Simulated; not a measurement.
Consider Fe2Si.

Space group P-3m1; not relaxed (largest force 0.5 eV/Å); the calculation finds a residual pressure of about −12 GPa at this fixed cell; spin-polarised. Net moment 7.2 μB in the 6-atom cell of the calculation; other magnetic orders weren't tried.

```
Fe Si
1.0
     4.05200    0.00000    0.00000
    -2.02600    3.50913    0.00000
     0.00000    0.00000    5.08500
Fe Si
4 2
Direct
  0.00000 0.00000 0.00000
  0.00000 0.00000 0.50000
  0.33333 0.66667 0.78000
  0.66667 0.33333 0.22000
  0.33333 0.66667 0.28000
  0.66667 0.33333 0.72000
```

The calculation used DFT PBE, scalar-relativistic, plane waves, PAW.

Q: What makes up the frontier states of this crystal?

A: The calculation finds no gap at the Fermi level. The states at the Fermi level: Fe 3d (85 %) and Si 3p (10 %) by Löwdin projection on a minimal orbital set; in space Fe about 90 % and Si about 10 %.

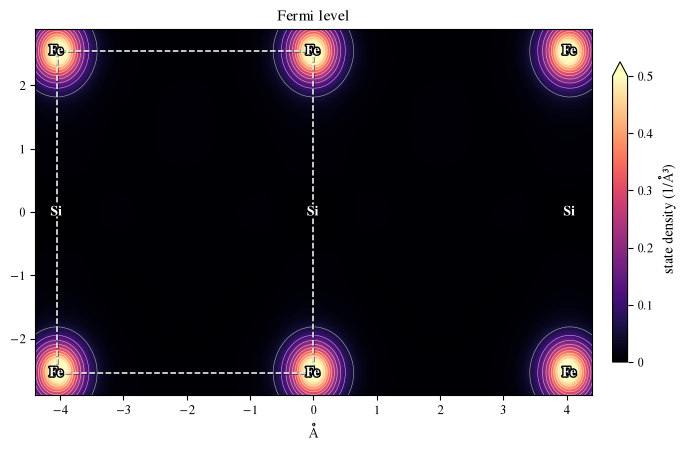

Computed densities of these states (window −0.25 to +0.25 eV about the Fermi level) on the (100) plane of the conventional cell.

Core electrons are frozen (PAW), so the fields are smoothed inside the atomic spheres.

Time and hardware: of two timed runs behind this (inputs of 6 atoms), the shorter took 50 s of wall time and the longer 2.5 min, on 2 threads of Arm Neoverse N1. Launch command: `dft run input.yaml --threads 2 --pin off --max-ram 4096MiB --backend cpu --events-out ev --progress --plain --runs-dir out`. The hosts were shared, so the times are rough. The program was a development build.
